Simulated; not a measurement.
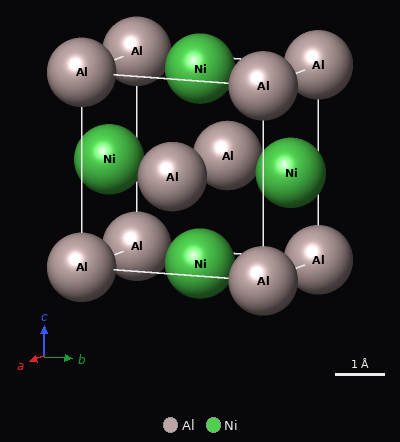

The input geometry (spheres-only view of the cell of the calculation, seen slightly off an axis). An atom can appear more than once, as a periodic image.

Single-point calculation, with input and output: AlNi

- system: AlNi (P4/mmm, 4 atoms in the cell)
- method: DFT r2SCAN, scalar-relativistic, plane waves, PAW, no spin polarisation

The structure derives from a Materials Project entry. It belongs to a series of runs on one base structure; here: the relaxed cell repeated 2 times.

Input:
```yaml
crystal:
  lattice:
    - [-2.0223875562, 2.0221673115, 0.0]
    - [2.0223875562, 2.0221673115, 2.8700173316]
    - [2.0223875562, 2.0221673115, -2.8700173316]
  atoms:
    - { symbol: Al, position: [1.0, 0.0, 0.0] }
    - { symbol: Al, position: [1.0, 0.5, 0.5] }
    - { symbol: Ni, position: [0.5, 0.5, 1.0] }
    - { symbol: Ni, position: [0.5, 0.0, 0.5] }
basis:
  ecutwfc: 500
kpoints:
  mp_grid: { grid: [12, 8, 8] }
hamiltonian:
  xc: r2scan
scf:
  occupations: { method: gaussian, width: 0.15 }
output:
  forces: true
  stress: true
  eigenvalues: true
  write_density: true
  write_potential: true
  elf: true
  volumetric_format: npy
```

Run on 2 threads of Intel Xeon @ 2.70GHz, 189 GiB of memory available, shared host.

Launch command:
```bash
dft run input.yaml --threads 2 --pin off --max-ram 5120MiB --backend cpu --events-out ev --progress --plain --runs-dir out
```

Log:
```
Engine: dft, x86_64-unknown-linux-gnu
Pseudopotentials: kind: paw
Pseudopotential: Al, paw, valence charge 3, recommended cutoff 500 eV (meta_gga), Al.paw
Pseudopotential: Ni, paw, valence charge 18, recommended cutoff 500 eV (meta_gga), Ni.paw
Functional definition: r2SCAN
  parameter k0 = 0.174
  parameter k1 = 0.065
  parameter a1 = 4.9479
  exchange = r2scan_x(k0 = k0, k1 = k1, a1 = a1)
  correlation = r2scan_c
Crystal: 4 atoms, lattice volume = 46.949 Å³
Basis set: ecut = 500 eV, 1195 PW (Γ), exchange–correlation on 96×120×120 points (64 copies of the dense FFT grid, shifted against one another)
Bands: 26, of which v1, the nominal top of the filled ones, is band 21 counted from 1 (20 counted from 0)
Symmetry: 8 space group operations
Space group: Cmmm (ITA 65), of the structure as read, at distance tolerance 3.6e-5 Å
k-points: 222 of 768
Non-local potential: Al, projectors of the file, l = 0: 2, l = 1: 2, l = 2: 1
Non-local potential: Ni, projectors of the file, l = 0: 3, l = 1: 2, l = 2: 3, l = 3: 1
PAW form: soft (Blöchl's): semilocal exchange-correlation on the pseudo side does not see the compensation charge
PAW frozen core: Al, regenerated for the run's functional (the file was generated under x = pbe(κ = 0.804, μ = 0.2195149727645171), c = pbe(β = 0.06672455060314922))
PAW frozen core: Ni, regenerated for the run's functional (the file was generated under x = pbe(κ = 0.804, μ = 0.2195149727645171), c = pbe(β = 0.06672455060314922))
PAW one-centre angular grid: Al, 302 points (default); XC on 160 Gauss nodes
PAW one-centre angular grid: Ni, 590 points (default); XC on 160 Gauss nodes
Initial density: superposition of atomic densities (neutral atoms: chi_scale 0, normalization atom), corrected by the library's trained network
Initial wavefunctions: pseudopotential atomic-orbital guess
Functional: x = r2scan, c = r2scan; τ floored in thin density (d = 2e-4 eV/Å³)
SCF iter   1: F=—  HF=-12774.012264 eV  |F-HF|=—  |Δ(HF+E_count)|=         —  Δρ=2.65e-2  dr2=2.53e-1  dr2_τ=1.19e-1  ethr=1.77e-3  ⟨swp⟩=5.3  Hψ=25305  notcnv=0
preconditioner: auto → Kerker (q_TF=auto, 2.678 Å⁻¹)  [metal: Δε(μ)=0.013 eV  Ē_g=7.675 eV  σ=0.150 eV  W_gap=0.05  n_scr=10 (ndim 8)  ℏωp=27.6 eV  f_vac=0.000  D(μ)=1.52/eV (n_scr^D=10)]
SCF iter   2: F=—  HF=-12774.138581 eV  |F-HF|=—  |Δ(HF+E_count)|=   1.26e-1  Δρ=1.89e-2  dr2=8.36e-2  dr2_τ=1.46e-3  ethr=6.03e-4  ⟨swp⟩=2.1  Hψ=11471  notcnv=0  defer=120
SCF iter   3: F=—  HF=-12774.120556 eV  |F-HF|=—  |Δ(HF+E_count)|=   1.80e-2  Δρ=7.49e-3  dr2=2.31e-2  dr2_τ=5.97e-5  ethr=1.99e-4  ⟨swp⟩=2.1  Hψ=9150  notcnv=0  defer=120
SCF iter   4: F=—  HF=-12774.116728 eV  |F-HF|=—  |Δ(HF+E_count)|=   3.83e-3  Δρ=1.77e-3  dr2=8.60e-4  dr2_τ=1.95e-5  ethr=5.50e-5  ⟨swp⟩=1.6  Hψ=8121  notcnv=0  defer=118
SCF iter   5: F=—  HF=-12774.116712 eV  |F-HF|=—  |Δ(HF+E_count)|=   1.57e-5  Δρ=6.66e-4  dr2=1.91e-4  dr2_τ=4.25e-6  ethr=2.05e-6  ⟨swp⟩=2.0  Hψ=10126  notcnv=0  defer=114
SCF iter   6: F=—  HF=-12774.116688 eV  |F-HF|=—  |Δ(HF+E_count)|=   2.38e-5  Δρ=8.50e-4  dr2=2.00e-4  dr2_τ=1.16e-6  ethr=4.55e-7  ⟨swp⟩=2.6  Hψ=8515  notcnv=0  defer=114
SCF iter   7: F=—  HF=-12774.116678 eV  |F-HF|=—  |Δ(HF+E_count)|=   1.06e-5  Δρ=1.45e-4  dr2=4.50e-6  dr2_τ=5.91e-8  ethr=4.55e-7  ⟨swp⟩=1.5  Hψ=6585  notcnv=0  defer=114
SCF iter   8: F=—  HF=-12774.116674 eV  |F-HF|=—  |Δ(HF+E_count)|=   3.57e-6  Δρ=2.34e-5  dr2=1.38e-7  dr2_τ=4.54e-9  ethr=1.07e-8  ⟨swp⟩=2.4  Hψ=9794  notcnv=0  defer=114
SCF iter   9: F=-12774.116674 eV  HF=-12774.116674 eV  |F-HF|=1.76e-8  |Δ(HF+E_count)|=   3.63e-8  Δρ=9.67e-6  dr2=2.50e-8  dr2_τ=1.16e-10  ethr=2.38e-10  ⟨swp⟩=9.7  Hψ=37681  notcnv=0
SCF 1 converged in 9 iterations: F = -12774.116674 eV  dr2 = 2.50e-8
  greatest PAW one-centre occupation: 1.001 electrons in one spin orbital (limit 2), on the Ni atom at site 3 (counted from 0), in its partial waves of l = 1
SCF converged after 9 iterations
Free energy (F): -12774.116674 eV
Harris-Foulkes:  -12774.116674 eV  (|F-HF|=1.76e-8)
Internal energy: -12774.098289 eV  (E = F + TS)
E sigma→0 (E₀):  -12774.107481 eV
Entropy (-TS):   -0.018385 eV (-4.596 meV/atom)
Fermi energy:    14.180123 eV
--- Per-component energies (eV) ---
  E_band       = -711.478853
  E_kinetic    = 623.342218
  E_local      = -8858.931360  (includes V_loc(G=0)·N_el)
  E_nonlocal   = 1304.350267
  E_hartree    = 3821.579373
  E_xc         = -234.738281
  E_vxc        = -302.726840  (∫ρ·V_xc dr)
  E_paw        = -4241.879594  (= ΣΔE_a)
  E_vpaw       = -1141.527969  (= ΣTr[D̂ρ^β])
  E_aug_tail   = 0.000466  (compensation charges beyond the density's cutoff)
  E_vtau       = 20.874818  (kinetic-family band-sum trace: ∫τ·v_τ [+ j·A + Jᵃ·Aᵃ] dr)
  E_ewald      = -5187.101025
  E_core_change = -0.720353  (= ΣΔE_core)
  E_smearing   = -0.018385  (= −TS)
  E_closure    = -0.000000  (closes the sum)
  Σ components = -12774.116674   (vs F -12774.116674, Δ=0.00e0)
--- Forces (eV/Å), atoms counted from 1 ---
  atom   1  Al     0.00000000     0.00000000     0.00000000
  atom   2  Al     0.00000000     0.00000000     0.00000000
  atom   3  Ni     0.00000000     0.00000000    -0.00000000
  atom   4  Ni     0.00000000    -0.00000000    -0.00000000
  max |Σ_I F_I| component: 4.36e-29 eV/Å
--- Stress (GPa, compression-positive) ---
        0.014591       0.261652       0.000000
        0.261652       0.043442       0.000000
        0.000000       0.000000      -0.046460
  P = ⅓ Tr σ = 0.0039 GPa (0.039 kbar)
--- Band table (eV; the first three rows and the last of 222) ---
  k-point 0: bands = ["-92.8264", "-92.8231", "-51.7709", "-51.7709", "-51.7552", "-51.7510", "-51.7477", "-51.7465", "2.2765", "8.5705", "10.5614", "10.7191", "10.7248", "10.9593", "10.9777", "11.9587", "11.9638", "12.5291", "12.5355", "12.5380", "13.1260", "15.7570", "16.9721", "20.0174", "20.1533", "20.1543"]
  k-point 1: bands = ["-92.8263", "-92.8232", "-51.7700", "-51.7699", "-51.7551", "-51.7512", "-51.7486", "-51.7474", "2.4298", "8.2844", "9.9609", "10.7242", "10.7444", "10.9424", "11.4068", "11.9712", "11.9838", "12.4664", "12.4949", "12.5131", "13.2704", "16.1180", "17.3995", "19.1022", "19.5103", "20.3552"]
  k-point 2: bands = ["-92.8259", "-92.8236", "-51.7676", "-51.7673", "-51.7546", "-51.7516", "-51.7512", "-51.7501", "2.8860", "7.2195", "9.8664", "10.7287", "10.7954", "10.8826", "11.6229", "12.0051", "12.0461", "12.2613", "12.3980", "12.4511", "13.6868", "16.4439", "17.6557", "18.4915", "19.0228", "20.9389"]
  k-point 221: bands = ["-92.8231", "-92.8230", "-51.7796", "-51.7795", "-51.7709", "-51.7707", "-51.7434", "-51.7423", "8.5656", "8.5838", "10.5679", "10.5767", "10.9625", "10.9745", "10.9909", "10.9975", "11.9457", "11.9521", "11.9584", "11.9699", "13.1207", "13.1305", "15.7604", "15.7939", "16.9667", "17.0000"]
```

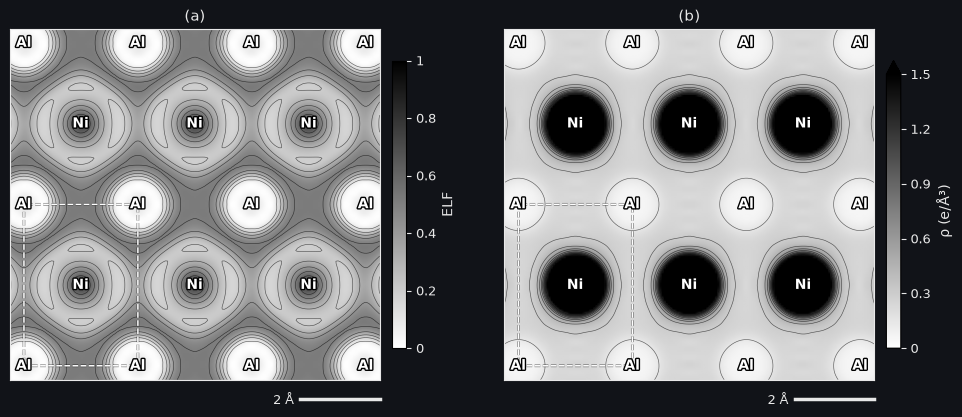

(a) electron localisation function; (b) valence pseudo-density on the (010) plane of the calculation cell. The section cuts through Al and Ni sites. Al–Ni (2.48 Å): ρ at the midpoint is about 0.3 e/Å³; the ELF is about 0.40 at the midpoint, as expected for nearly free electrons, as in a simple metal. Away from the nuclei the density in this plane falls to 0.22 e/Å³ at its lowest. The strong features right at Ni lie inside the PAW spheres (semicore, d or f shells) and say nothing about bonding. The plotted fields are those of the smooth pseudo-waves, so they aren't physical inside the PAW spheres.

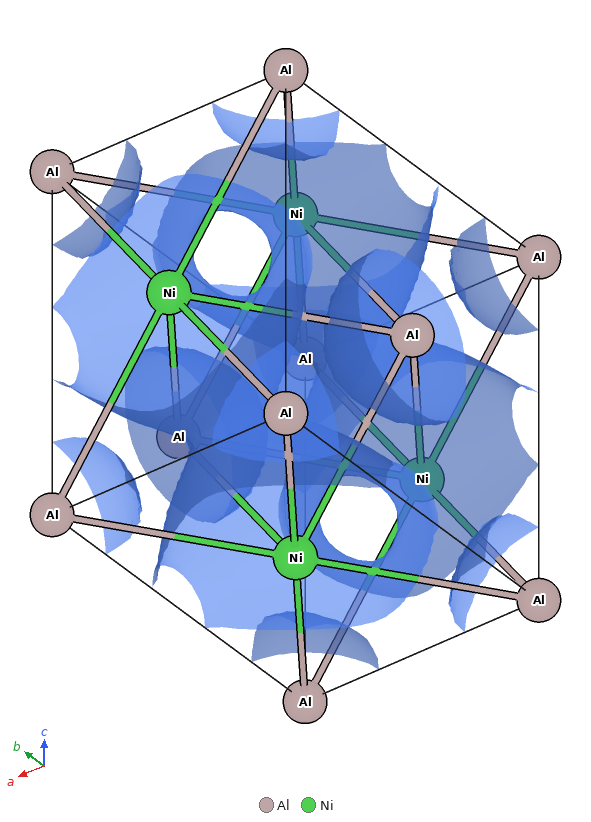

Isosurface of the ELF at 0.4 (blue), seen at an oblique angle. Only the valence region is drawn (cores and ρ < 0.01 e/Å³ removed). Sticks mark near contacts. The outline is the calculation cell. Profiles from the grid: Al–Ni (2.48 Å): the ELF is about 0.40 at the midpoint, as expected for metallic bonding.

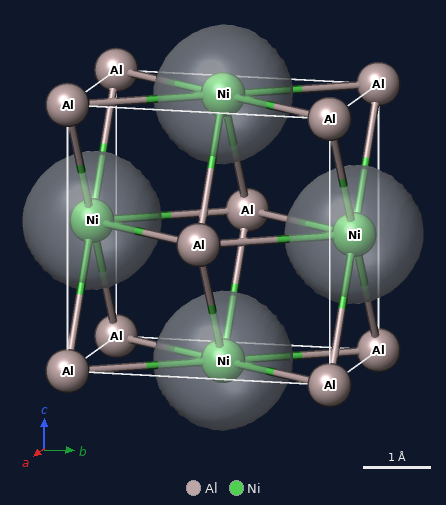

Isosurface of the valence charge density (pseudo) at 0.4 e/Å³ (grey), seen slightly off an axis. Sticks mark near contacts. The outline is the calculation cell. At this value the density breaks into separate islands; it holds about 80 % of the electrons treated as valence (semicore included). It is pinched off along the Al–Ni (2.48 Å) contacts. On the grid the lowest density along these lines, outside the cores, is 0.25 e/Å³ (Al–Ni, 2.48 Å).

Summary:

- outcome: converged
- space group (tolerance 0.01 Å): P4/mmm (123)
- electrons treated: 42
- free energy: −12774.1167 eV
- Fermi energy: 14.180 eV
- gap on the k-point mesh: none (metallic)
- pressure: 0.00 GPa
- largest force (length of the vector): under 0.001 eV/Å
- wall time: 19 s (CPU time 36 s)
- peak memory: 0.64 GiB

Remarks:

The run has no spin polarisation, so a magnetic state may lie lower.
